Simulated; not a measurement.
# V2O3: the cost of one run

Program: an electronic-structure code. Level of theory: DFT PBE+U (U_eff = 3.2 eV on V 3d), scalar-relativistic, plane waves, PAW. These are calculated values, not measurements.

### 1 The system as given

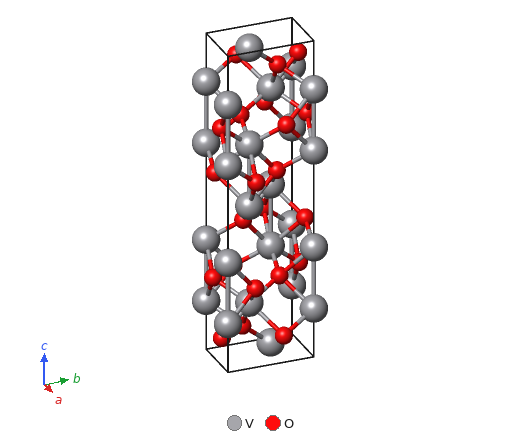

The starting structure, seen slightly off an axis (vanadium grey, oxygen red). The cell drawn here is the conventional one.

As a file:

```
CELL_PARAMETERS angstrom
2.47120 1.42675 4.67203
-2.47120 1.42675 4.67203
0.00000 -2.85350 4.67203
ATOMIC_POSITIONS crystal
V 0.34670 0.34670 0.34670
V 0.15330 0.15330 0.15330
V 0.65330 0.65330 0.65330
V 0.84670 0.84670 0.84670
O 0.56980 0.93020 0.25000
O 0.25000 0.56980 0.93020
O 0.93020 0.25000 0.56980
O 0.43020 0.06980 0.75000
O 0.75000 0.43020 0.06980
O 0.06980 0.75000 0.43020
```

Starting moments: V 2.00 μB.

### 2 First run, at the start cell

Contents of input.yaml:

```yaml
crystal:
  lattice:
    - [2.4712, 1.4267479852, 4.6720333333]
    - [-2.4712, 1.4267479852, 4.6720333333]
    - [0.0, -2.8534959704, 4.6720333333]
  atoms:
    - { symbol: V, position: [0.3467, 0.3467, 0.3467], spin: 2.0 }
    - { symbol: V, position: [0.1533, 0.1533, 0.1533], spin: 2.0 }
    - { symbol: V, position: [0.6533, 0.6533, 0.6533], spin: 2.0 }
    - { symbol: V, position: [0.8467, 0.8467, 0.8467], spin: 2.0 }
    - { symbol: O, position: [0.5698, 0.9302, 0.25] }
    - { symbol: O, position: [0.25, 0.5698, 0.9302] }
    - { symbol: O, position: [0.9302, 0.25, 0.5698] }
    - { symbol: O, position: [0.4302, 0.0698, 0.75] }
    - { symbol: O, position: [0.75, 0.4302, 0.0698] }
    - { symbol: O, position: [0.0698, 0.75, 0.4302] }
basis:
  ecutwfc: 420
  ecutrho_ratio: 4
kpoints:
  mp_grid: { grid: [4, 4, 4] }
hamiltonian:
  xc: pbe
  hubbard: { sites: [{ species: V, l: d, u_eff: 3.25 }] }
scf:
  occupations: { method: gaussian, width: 0.05 }
output:
  forces: true
  stress: true
  eigenvalues: true
  populations: true
  hubbard: { sites: [{ species: V, l: d }] }
magnetization:
  spin_polarized: true
```

Run with:

```console
$ dft run input.yaml --threads 4 --pin off --max-ram 10240MiB --backend cpu --events-out ev --progress --plain --runs-dir out
```

What time and memory should one allow on 4 threads of Intel Xeon Platinum 8259CL at 2.50GHz (Skylake/Cascade Lake), shared host?

About 97 s, with a peak of 1.6 GiB.
